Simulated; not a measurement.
# Single-point calculation, with input and output: Zr$_{8}$HBrO$_{16}$ (part 1 of 2)

System: Zr$_{8}$HBrO$_{16}$ (slab, 26 atoms in the cell).
Method: DFT PBE+D3(BJ), scalar-relativistic, plane waves, PAW, no spin polarisation.

The structure derives from an entry of the Crystallography Open Database. It belongs to a series of runs on one base structure; here: the whole at its places in the relaxed adsorbed structure. Figures and captions count atoms from 1; the log counts them from 0 in places.

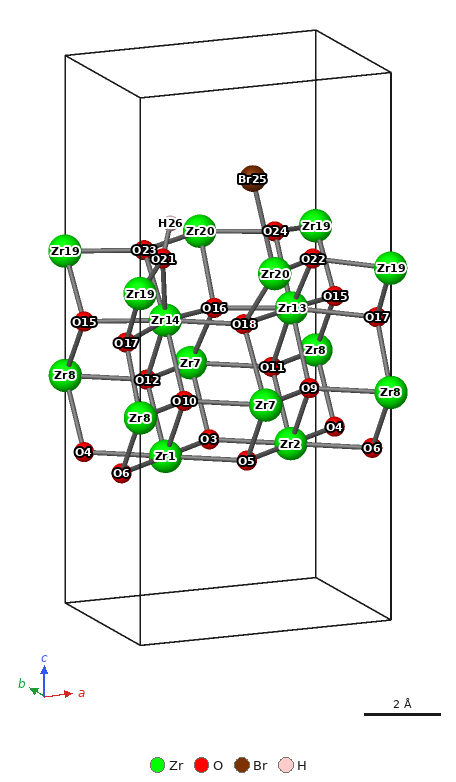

**Figure 1.** The structure (ball-and-stick view of the cell of the calculation, with the vacuum cut short, seen slightly off an axis; atoms are numbered from 1 in the order of the input). An atom can appear more than once, as a periodic image.

## Input file
```yaml
crystal:
  lattice:
    - [7.194902516, 0.0, 0.0]
    - [0.0, 5.087564359, 0.0]
    - [0.0, 0.0, 24.211876887]
  atoms:
    - { symbol: Zr, position: [0.25, 0.5, 0.3304163505] }
    - { symbol: Zr, position: [0.75, 0.5, 0.3304163505] }
    - { symbol: O, position: [0.5, 0.75, 0.3304163505] }
    - { symbol: O, position: [0.0, 0.75, 0.3304163505] }
    - { symbol: O, position: [0.5, 0.25, 0.3304163505] }
    - { symbol: O, position: [0.0, 0.25, 0.3304163505] }
    - { symbol: Zr, position: [0.5, 0.0, 0.4047073952] }
    - { symbol: Zr, position: [0.0, 0.0, 0.4047073952] }
    - { symbol: O, position: [0.75, 0.25, 0.4047073952] }
    - { symbol: O, position: [0.25, 0.25, 0.4047073952] }
    - { symbol: O, position: [0.75, 0.75, 0.4047073952] }
    - { symbol: O, position: [0.25, 0.75, 0.4047073952] }
    - { symbol: Zr, position: [0.7483172409, 0.4842499269, 0.4837075527] }
    - { symbol: Zr, position: [0.2524676008, 0.5108716013, 0.4829645411] }
    - { symbol: O, position: [-0.0070488256, 0.7262101918, 0.4785739925] }
    - { symbol: O, position: [0.5114562844, 0.7244703242, 0.4791686037] }
    - { symbol: O, position: [0.0114722102, 0.2274772397, 0.4780814506] }
    - { symbol: O, position: [0.4809211165, 0.2292945509, 0.4852715976] }
    - { symbol: Zr, position: [-0.0053521055, -0.0132379796, 0.5452153656] }
    - { symbol: Zr, position: [0.5287026574, -0.0239973752, 0.5529005475] }
    - { symbol: O, position: [0.1828606923, 0.3132255184, 0.5636351015] }
    - { symbol: O, position: [0.7580259611, 0.2356060524, 0.5509295255] }
    - { symbol: O, position: [0.2565022513, 0.8051574579, 0.5474792788] }
    - { symbol: O, position: [0.7591327514, 0.7447331608, 0.5571452921] }
    - { symbol: Br, position: [0.4696610679, 0.0707587456, 0.6569526973] }
    - { symbol: H, position: [0.2318613107, 0.3748897765, 0.5987549338] }
basis:
  ecutwfc: 420
kpoints:
  mp_grid: { grid: [2, 3, 1] }
hamiltonian:
  xc: pbe
  dispersion: d3bj
scf:
  occupations: { method: gaussian, width: 0.05 }
output:
  forces: true
  eigenvalues: true
  write_density: true
  volumetric_format: npy
efield:
  axis: 3
  dipole_correction: true
  ramp_width: 0.04
```

Launched with:
```bash
dft run input.yaml --threads 4 --pin off --max-ram 10240MiB --backend cpu --events-out ev --progress --plain --runs-dir out
```

## Output
```
Engine: dft, x86_64-unknown-linux-gnu
Pseudopotentials: kind: paw
Pseudopotential: Zr, paw, valence charge 12, recommended cutoff 420 eV (normal), Zr.paw
Pseudopotential: O, paw, valence charge 6, recommended cutoff 420 eV (normal), O.paw
Pseudopotential: Br, paw, valence charge 7, recommended cutoff 420 eV (normal), Br.paw
Pseudopotential: H, paw, valence charge 1, recommended cutoff 420 eV (normal), H.paw
Functional definition: PBE
  parameter kappa = 0.804
  parameter beta = 0.06672455060314922
  exchange = pbe_x(kappa = kappa, mu = beta*pi^2/3)
  correlation = pbe_c(beta = beta)
Crystal: 26 atoms, lattice volume = 886.264 Å³
Basis set: ecut = 420 eV, 17309 PW (Γ), exchange–correlation on 100×72×324 points (8 copies of the dense FFT grid, shifted against one another)
Bands: 126, of which v1, the nominal top of the filled ones, is band 100 counted from 1 (99 counted from 0)
Symmetry: 1 space group operations
Space group: P1 (ITA 1), of the structure as read, at distance tolerance 9.6e-5 Å
k-points: 4 of 6 (time reversal used)
Non-local potential: Zr, projectors of the file, l = 0: 3, l = 1: 2, l = 2: 2, l = 3: 2
Non-local potential: O, projectors of the file, l = 0: 2, l = 1: 2, l = 2: 1
Non-local potential: Br, projectors of the file, l = 0: 2, l = 1: 2, l = 2: 2
Non-local potential: H, projectors of the file, l = 0: 2, l = 1: 1
PAW form: soft (Blöchl's): semilocal exchange-correlation on the pseudo side does not see the compensation charge
PAW one-centre angular grid: Zr, 590 points (default); XC on 64 Gauss nodes
PAW one-centre angular grid: O, 110 points (default); XC on 64 Gauss nodes
PAW one-centre angular grid: Br, 110 points (default); XC on 64 Gauss nodes
PAW one-centre angular grid: H, 110 points (default); XC on 64 Gauss nodes
Initial density: superposition of atomic densities (neutral atoms: chi_scale 0, normalization atom), corrected by the library's trained network
Initial wavefunctions: pseudopotential atomic-orbital guess
Functional: x = pbe(κ = 0.804, μ = 0.2195149727645171), c = pbe(β = 0.06672455060314922)
SCF iter   1: F=—  HF=-45389.515676 eV  |F-HF|=—  |Δ(HF+E_count)|=         —  Δρ=3.36e-3  dr2=1.39e-1  ethr=1.77e-3  p=-0.562 e·Å  D=-1.15e-1 V/Å  ΔV_dip=2.78 eV  dr2_dipole=1.35e-3  V_vac-E_F(+/−)=5.43/2.65 eV  ⟨swp⟩=8.0  Hψ=2169  notcnv=0  defer=9
efield: sawtooth ramp at fractional position 0.9737 (placed from the atoms, in the widest stretch of the axis that holds none; the zero of the levels goes with the place), width 0.0400; the density the first Hamiltonian is built on has a dipole p = -0.562 e·Å; the dipole correction subtracts the counter field D = -1.15e-1 V/Å, which shifts the + side's vacuum level by +2.78 eV against the − side's; the planar-averaged density in the ramp window peaks in size at 1.3e-5 e/Å³
preconditioner: auto → Resta (q_TF=auto, 2.129 Å⁻¹)  ε∞=3.0  [insulator: Δε(μ)=1.868 eV  Ē_g=10.394 eV  σ=0.050 eV  W_gap=1.00  n_scr=134 (ndim 8)  ℏωp=14.5 eV  f_vac=0.612  D(μ)=0.00/eV (n_scr^D=0)  ε∞_Penn≈3.0  vacuum switching on, ρ_ref=7.8e-3 e/Å³]
SCF iter   2: F=—  HF=-45389.509414 eV  |F-HF|=—  |Δ(HF+E_count)|=   6.26e-3  Δρ=2.31e-3  dr2=3.29e-2  ethr=6.94e-5  p=-0.566 e·Å  D=-1.15e-1 V/Å  ΔV_dip=2.80 eV  dr2_dipole=7.49e-9  V_vac-E_F(+/−)=5.40/2.60 eV  ⟨swp⟩=2.0  Hψ=939  notcnv=0  defer=80
SCF iter   3: F=—  HF=-45389.505848 eV  |F-HF|=—  |Δ(HF+E_count)|=   3.57e-3  Δρ=8.55e-4  dr2=5.95e-3  ethr=1.65e-5  p=-0.569 e·Å  D=-1.16e-1 V/Å  ΔV_dip=2.81 eV  dr2_dipole=3.88e-5  V_vac-E_F(+/−)=5.47/2.66 eV  ⟨swp⟩=3.0  Hψ=682  notcnv=0  defer=80
SCF iter   4: F=—  HF=-45389.506715 eV  |F-HF|=—  |Δ(HF+E_count)|=   8.67e-4  Δρ=3.35e-4  dr2=9.08e-4  ethr=2.98e-6  p=-0.570 e·Å  D=-1.16e-1 V/Å  ΔV_dip=2.82 eV  dr2_dipole=2.65e-9  V_vac-E_F(+/−)=5.49/2.68 eV  ⟨swp⟩=2.8  Hψ=711  notcnv=0  defer=80
SCF iter   5: F=—  HF=-45389.507012 eV  |F-HF|=—  |Δ(HF+E_count)|=   2.97e-4  Δρ=9.52e-5  dr2=8.33e-5  ethr=4.54e-7  p=-0.573 e·Å  D=-1.17e-1 V/Å  ΔV_dip=2.83 eV  dr2_dipole=1.09e-6  V_vac-E_F(+/−)=5.53/2.69 eV  ⟨swp⟩=2.0  Hψ=824  notcnv=0  defer=80
SCF iter   6: F=—  HF=-45389.506523 eV  |F-HF|=—  |Δ(HF+E_count)|=   4.89e-4  Δρ=5.32e-5  dr2=2.44e-5  ethr=4.16e-8  p=-0.572 e·Å  D=-1.17e-1 V/Å  ΔV_dip=2.83 eV  dr2_dipole=2.17e-7  V_vac-E_F(+/−)=5.53/2.70 eV  ⟨swp⟩=2.5  Hψ=836  notcnv=0  defer=80
SCF iter   7: F=—  HF=-45389.506525 eV  |F-HF|=—  |Δ(HF+E_count)|=   1.84e-6  Δρ=1.68e-5  dr2=2.73e-6  ethr=1.22e-8  p=-0.572 e·Å  D=-1.17e-1 V/Å  ΔV_dip=2.83 eV  dr2_dipole=6.81e-9  V_vac-E_F(+/−)=5.53/2.70 eV  ⟨swp⟩=2.0  Hψ=695  notcnv=0  defer=80
SCF iter   8: F=—  HF=-45389.506526 eV  |F-HF|=—  |Δ(HF+E_count)|=   4.28e-7  Δρ=7.34e-6  dr2=4.37e-7  ethr=1.37e-9  p=-0.572 e·Å  D=-1.17e-1 V/Å  ΔV_dip=2.83 eV  dr2_dipole=6.23e-9  V_vac-E_F(+/−)=5.53/2.70 eV  ⟨swp⟩=2.5  Hψ=756  notcnv=0  defer=80
SCF iter   9: F=—  HF=-45389.506526 eV  |F-HF|=—  |Δ(HF+E_count)|=   1.67e-7  Δρ=4.14e-6  dr2=1.38e-7  ethr=5.00e-11  p=-0.572 e·Å  D=-1.17e-1 V/Å  ΔV_dip=2.83 eV  dr2_dipole=5.19e-13  V_vac-E_F(+/−)=5.53/2.70 eV  ⟨swp⟩=17.0  Hψ=2804  notcnv=0
SCF iter  10: F=-45389.506526 eV  HF=-45389.506526 eV  |F-HF|=4.50e-9  |Δ(HF+E_count)|=   3.75e-8  Δρ=1.49e-6  dr2=1.90e-8  ethr=5.00e-11  p=-0.572 e·Å  D=-1.17e-1 V/Å  ΔV_dip=2.83 eV  dr2_dipole=1.33e-10  V_vac-E_F(+/−)=5.53/2.70 eV  ⟨swp⟩=5.0  Hψ=1628  notcnv=0
SCF 1 converged in 10 iterations: F = -45389.506526 eV  dr2 = 1.90e-8
  greatest PAW one-centre occupation: 0.995 electrons in one spin orbital (limit 2), on the Zr atom at site 19 (counted from 0), in its partial waves of l = 0
```

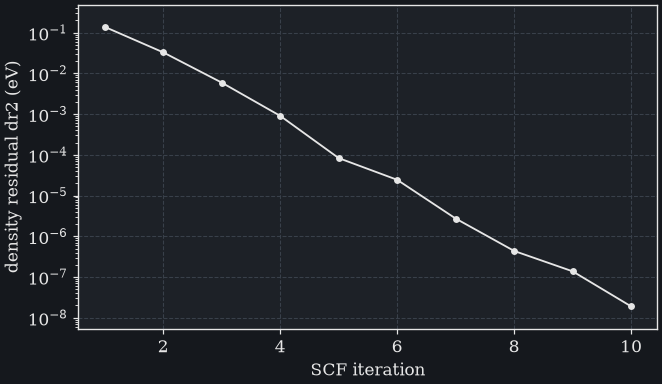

**Figure 2.** Convergence of the self-consistent field: density residual dr2 against the SCF iteration. The residual falls at every step.

```
SCF converged after 10 iterations
Free energy (F): -45389.506526 eV
Harris-Foulkes:  -45389.506526 eV  (|F-HF|=4.50e-9)
Internal energy: -45389.506526 eV  (E = F + TS)
E sigma→0 (E₀):  -45389.506526 eV
Fermi energy:    1.459406 eV
Dipole field:    D = -0.116843 V/Å  (p = -0.572276 e·Å, saw-weighted, corrected)
Work function:   Φ+ = 5.5311 eV   Φ− = 2.7021 eV
Levels:          The Fermi level and band energies are counted from a zero that moves with the ramp; work functions are not
--- Per-component energies (eV) ---
  E_band       = -2898.464104
  E_kinetic    = 5622.256267
  E_local      = -196467.572425  (includes V_loc(G=0)·N_el)
  E_nonlocal   = 1445.443453
  E_hartree    = 95450.051196
  E_xc         = -2758.956852
  E_vxc        = -3163.682743  (∫ρ·V_xc dr)
  E_paw        = -28396.796011  (= ΣΔE_a)
  E_vpaw       = -1210.707147  (= ΣTr[D̂ρ^β])
  E_aug_tail   = 0.038404  (compensation charges beyond the density's cutoff)
  E_efield     = 0.033433  (sawtooth field / dipole correction)
  E_vefield    = -24.359771  (∫n·V_field dr)
  E_ewald      = 79720.709318
  E_disp       = -4.713310  (pairwise vdW)
  E_smearing   = -0.000000  (= −TS)
  E_closure    = -0.000000  (closes the sum)
  Σ components = -45389.506526   (vs F -45389.506526, Δ=0.00e0)
--- Forces (eV/Å), atoms counted from 1 ---
  atom   1  Zr    -0.08877698    -0.12964847     4.18788125
  atom   2  Zr     0.09261085     0.32322283     4.23766925
  atom   3  O     -0.09252184    -0.89365637    -0.91550712
  atom   4  O      0.10000972    -1.07973780    -1.14371172
  atom   5  O      0.07074581     0.84045550    -0.88989236
  atom   6  O     -0.07570518     0.86492451    -0.89285106
  atom   7  Zr    -0.06053992    -0.20892106    -2.03294127
  atom   8  Zr    -0.01793170    -0.31070724    -2.67253325
  atom   9  O     -0.37246775     0.43968187     0.59553413
  atom  10  O      0.32422820     0.77667483    -0.42440428
  atom  11  O      0.02002913    -0.29078997    -0.49436917
  atom  12  O      0.10041267    -0.31896823     0.44378323
  atom  13  Zr     0.03144003     0.00984414     0.00067553
  atom  14  Zr    -0.01302735     0.00076982     0.00350930
  atom  15  O     -0.00927465     0.00330119    -0.00144876
  atom  16  O     -0.00833934    -0.00980903     0.01764514
  atom  17  O      0.00859011     0.00671582     0.01023536
  atom  18  O     -0.00843833     0.00935685     0.00244169
  atom  19  Zr     0.01141704    -0.03997245    -0.01416233
  atom  20  Zr     0.03378739    -0.00950802    -0.01692870
  atom  21  O      0.01057713     0.00617567    -0.01675477
  atom  22  O     -0.02890156     0.01326070     0.00955894
  atom  23  O     -0.01092116     0.00403807    -0.00522493
  atom  24  O     -0.01107056    -0.00653061     0.00453348
  atom  25  Br    -0.00543102     0.00091645    -0.01256529
  atom  26  H     -0.00048522    -0.00108934     0.01985252
  max |Σ_I F_I| component: 2.48e-5 eV/Å
--- Band table (eV) ---
```

Run time: the PBE+D3(BJ) single point behind this (26 atoms in its input) took 6 s on 4 threads of AMD EPYC 9R45 (Zen 5), with a peak memory of 2 GiB. The host was shared with other jobs. The program was a development build.
